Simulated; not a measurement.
System: Ru, space group P6_3/mmc (No. 194).

Starting cell:
```
Ru
1.0
     2.72000    0.00000    0.00000
    -1.36000    2.35560    0.00000
     0.00000    0.00000    4.29680
Ru
2
Direct
  0.33333 0.66667 0.25000
  0.66667 0.33333 0.75000
```

One of the inputs:
```
crystal:
  lattice:
    - [2.6973838007, 0.0, 0.0]
    - [-1.3486919004, 2.3360028952, 0.0]
    - [0.0, 0.0, 4.2628035697]
  atoms:
    - { symbol: Ru, position: [0.3333333333, 0.6666666667, 0.25] }
    - { symbol: Ru, position: [0.6666666667, 0.3333333333, 0.75] }
basis:
  ecutwfc: 420
kpoints:
  mp_grid: { grid: [18, 18, 10] }
hamiltonian:
  xc: pbe
scf:
  occupations: { method: gaussian, width: 0.1 }
output:
  forces: true
  stress: true
  eigenvalues: true
relax:
  adjacent_minimum: "off"
  f_tol: 0.008
  max_steps: 50
  cell: { stress_tol: 0.08, p_target: 8.0 }
```

Command:
```bash
dft run input.yaml --threads 1 --pin off --max-ram 2560MiB --backend cpu --events-out ev --progress --plain --runs-dir out
```

How it was computed, with an electronic-structure code: volume, enthalpy and cell of a crystal along a series of hydrostatic pressures at zero temperature, keeping its symmetry; changes are against the given cell; the k mesh follows the cell and the gap; plane waves with PAW datasets, Γ-centred k mesh. Level: PBE, no spin polarisation.

| setting | value |
| --- | --- |
| wave cutoff | 420 eV |
| occupations | Gaussian |
| k mesh at zero pressure | 18×18×10 |
| smearing width at zero pressure | 0.1 eV |

The change of b equals the change of a.

Describe the result: the volume change and change of a against applied pressure. The applied pressure takes the values −3, 0, 3, 8, 15, 30, 60 GPa.

The volume change falls from 0.99 % at applied pressure −3 GPa to −12.91 % at 60 GPa. The change of a falls from 0.35 % at applied pressure −3 GPa to −4.67 % at 60 GPa. The solid is metallic at every point.

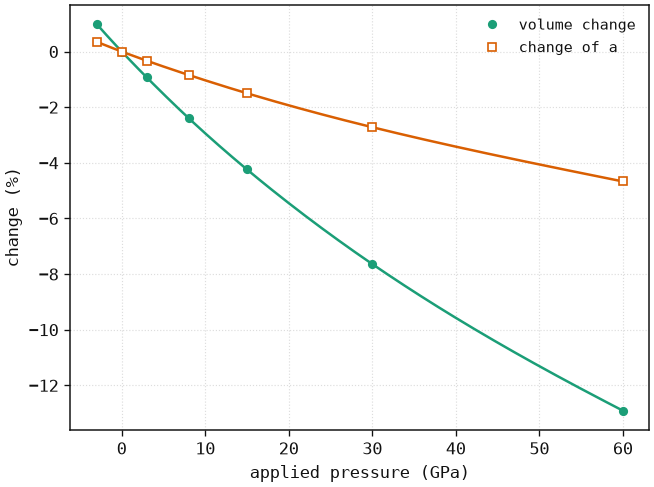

Cost: 7 timed runs behind this (inputs of 2 atoms) took 18 to 29 s of wall time each (median 22 s), on one thread of Intel Xeon Platinum 8488C (Sapphire Rapids). Of these: PBE cell relaxation, 29 s. The hosts were shared, and the program was a development build.
